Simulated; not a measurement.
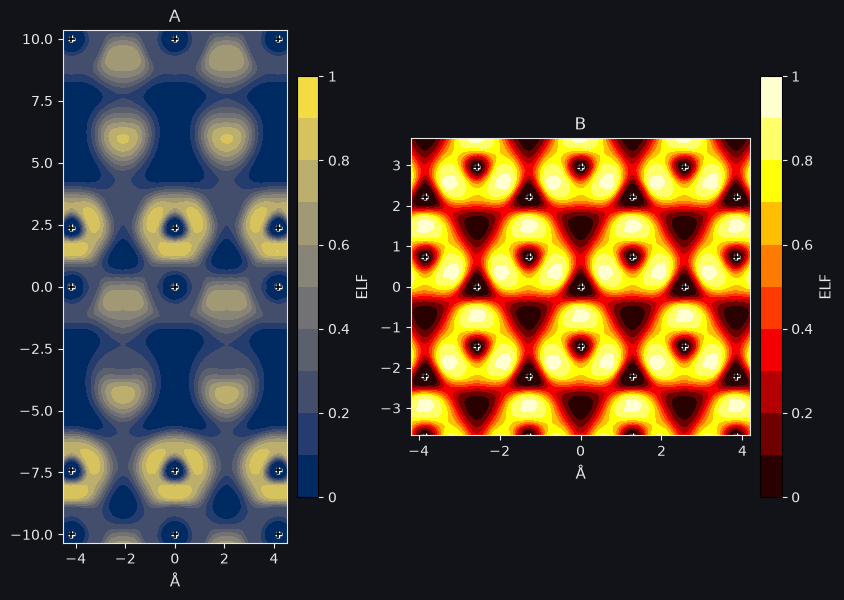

The electron localisation function of 2 systems, each on a plane through atoms (crosses mark nuclei in the plane).

The calculation used DFT PBEsol, scalar-relativistic, plane waves, PAW.

System 1: InGaP2, the (010) plane of the conventional cell. Space group R3m; a cell that goes back to a database of computed crystals (as listed there, or changed since), not necessarily the ambient phase; not relaxed (largest force 0.3 eV/Å); computed pressure about −6 GPa in this cell; PAW files of the earlier set (soft_1).

```
CELL_PARAMETERS angstrom
4.17373 0.00000 0.00000
-2.08686 3.61456 0.00000
0.00000 0.00000 20.00427
ATOMIC_POSITIONS crystal
In 0.33333 0.66667 0.16738
In 0.00000 0.00000 0.50072
In 0.66667 0.33333 0.83405
Ga 0.00000 0.00000 0.00006
Ga 0.66667 0.33333 0.33340
Ga 0.33333 0.66667 0.66673
P 0.00000 0.00000 0.11936
P 0.66667 0.33333 0.45269
P 0.33333 0.66667 0.78603
P 0.33333 0.66667 0.29653
P 0.00000 0.00000 0.62986
P 0.66667 0.33333 0.96319
```

System 2: BN, the (010) plane of the conventional cell. Space group P2₁/m; changed on purpose from its base cell (mode 4 frozen in at -0.087 Å, strain +e along z and -e/2 along x and y -0.0467); computed pressure about −15 GPa in this cell; PAW files of the earlier set (soft_1).

Match each panel to its system.

Answer. Panel A is system 1, InGaP2: the plane holds In, Ga and P. Ga–P (2.39 Å): the ELF peaks at about 0.90 between the atoms (a covalent bond). Panel B is system 2, BN: the plane holds B and N. B–N (1.48 Å): the ELF peaks at about 0.95 between the atoms (a shared but strongly polarised pair).

Cost: of two timed runs behind this (PBEsol single point; inputs of 4 atoms), the shorter took 4.5 s of wall time and the longer 9.2 s, on one thread of AMD EPYC 9R45 (Zen 5). Launch command: `dft run input.yaml --threads 1 --pin off --max-ram 2048MiB --backend cpu --events-out ev --progress --plain --runs-dir out`. The hosts were shared with other jobs. The program was a development build.
